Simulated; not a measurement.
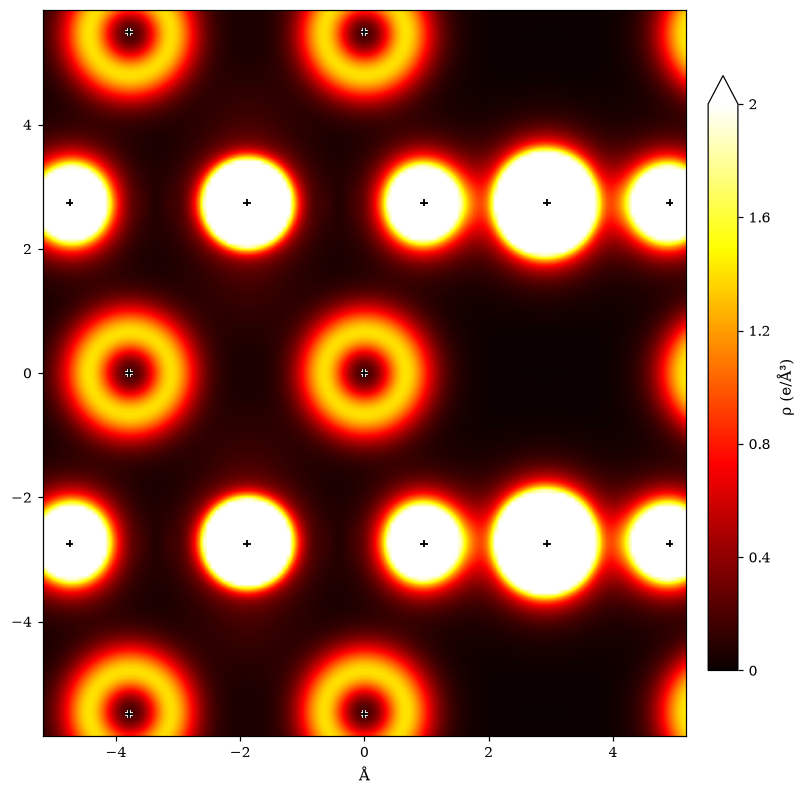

The valence electron density on a plane through atoms (crosses mark nuclei in the plane).

Computed with an electronic-structure code, DFT r2SCAN, scalar-relativistic, plane waves, PAW.

Candidates:
A. CsAuBr3, a = 7.72 Å, b = 7.72 Å, c = 11.34 Å, α = 90.00°, β = 90.00°, γ = 90.00°. Space group I4/mmm; changed on purpose from its base cell (volume × 0.97, shape and atoms relaxed).
B. Ba2CuHgO4, a = 3.88 Å, b = 3.88 Å, c = 9.66 Å, α = 90.00°, β = 90.00°, γ = 90.00°. Space group P4/mmm; a structure from a database of computed crystals, not necessarily the ambient phase; spin-polarised.

**Which system is this?**

Candidate B: Ba2CuHgO4 on the (11̄0) plane of the conventional cell, which holds Ba, Cu, Hg and O. Hg–O (1.98 Å): the density is about 1 e/Å³ at the midpoint. Ba–O (2.91 Å): ρ at the midpoint is about 0.16 e/Å³.

Cost: of two timed runs behind this (inputs of 8 to 10 atoms), the shorter took 3.2 min of wall time and the longer 5 min, on 2 threads of Arm Neoverse V1. Of these: r2SCAN fixed-volume relaxation, 3.2 min. The hosts were shared with other jobs. The program was a development build.
